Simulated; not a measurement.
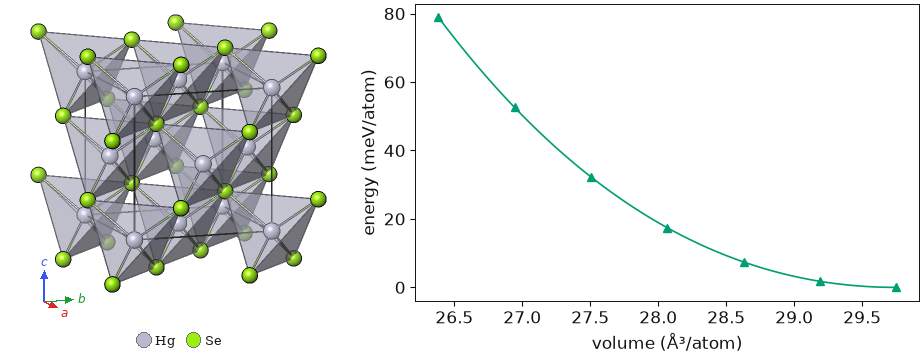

The picture above shows the energy against volume for HgSe, space group F-43m (No. 216). The conventional cell is drawn beside the plot.

Starting cell:
```
CELL_PARAMETERS angstrom
0.00000 3.03900 3.03900
3.03900 0.00000 3.03900
3.03900 3.03900 0.00000
ATOMIC_POSITIONS crystal
Hg 0.00000 0.00000 0.00000
Se 0.75000 0.75000 0.75000
```

How it was computed, with an electronic-structure code: plane-wave DFT, no spin polarisation; energies at scaled volumes of the given cell, shape and fractions fixed, counted from the fit's minimum, third-order Birch-Murnaghan fit. Level: CAM-B3LYP.

- k mesh: 4×4×4
- occupations: Fermi–Dirac
- smearing width: 0.05 eV
- potentials: built-in PAW
- wave cutoff: 420 eV
- density cutoff: 1680 eV

From this curve and the settings, what does the calculation give for the pressure at the same points?

The pressure falls from 8.45 GPa at volume 26.38 Å³/atom to −0.03 GPa at 29.75 Å³/atom.

```csv
volume (Å³/atom),pressure (GPa)
26.38,8.45
26.94,6.62
27.51,4.99
28.07,3.52
28.63,2.21
29.19,1.03
29.75,-0.03
```

Keep in mind: coarse k mesh; the fit and the printed pressures may not fully agree, or the minimum may lie near the end of the range; the functional was run on potentials made for another functional; spin-orbit coupling left out, heavy elements.

Timing: the CAM-B3LYP equation of state behind this (2 atoms in its input) needed 10 min (wall time) on 2 threads of Intel Xeon at 2.5 GHz (Skylake/Cascade Lake). The host was shared, so the time is rough. The program was a development build.
